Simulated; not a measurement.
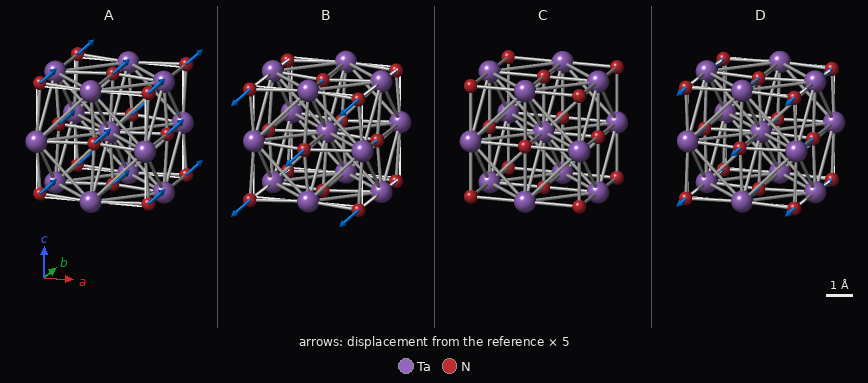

A crystal of TaN (Fm-3m): a normal mode at the zone centre (one arbitrary combination within a set of 3 degenerate modes) is frozen in with the cell fixed, the amplitude being the largest displacement of an atom. A ball-and-stick model of the conventional cell (4 times the calculation's cell), seen slightly off an axis. Blue arrows: displacements from the reference. Lengths and directions refer to the drawn axes.

The calculation used an electronic-structure code, DFT PBE, scalar-relativistic, plane waves, PAW. (plane-wave cutoff 420 eV; k-point mesh 24 × 24 × 24; occupations gaussian; smearing width 0.15 eV; no spin polarisation). Energies (free energies at the smearing named) are counted from the relaxed crystal.

> Order these geometries by energy, lowest first.

Lowest first: C (the amplitude 0.00 Å, 0.0 meV/cell), D (the amplitude −0.10 Å, 42.1 meV/cell), A (the amplitude 0.175 Å, 136.6 meV/cell), B (the amplitude −0.20 Å, 182.3 meV/cell). Over the whole scan: the harmonic wavenumber of the mode is 384 cm⁻¹, a stable vibration. The lowest computed point lies at the amplitude 0.00 Å (0.0 meV/cell). At the ends of the scan the energy is 182.3 meV/cell (−0.20 Å) and 182.3 meV/cell (0.20 Å). The well is symmetric. At the highest point the shortest interatomic distance is 2.09 Å, against 2.21 Å in the reference.

Wall-clock times, where recorded: PBE single point (9 runs, 2 atoms), 3 to 29 s each on 1 to 2 threads; PBE phonon run, 43 s on 2 threads. They ran on AMD EPYC 9R45 (Zen 5) or Intel Xeon Platinum 8259CL (Skylake/Cascade Lake). Each time covers all that its run computed. The hosts were shared with other jobs. The program was a development build.
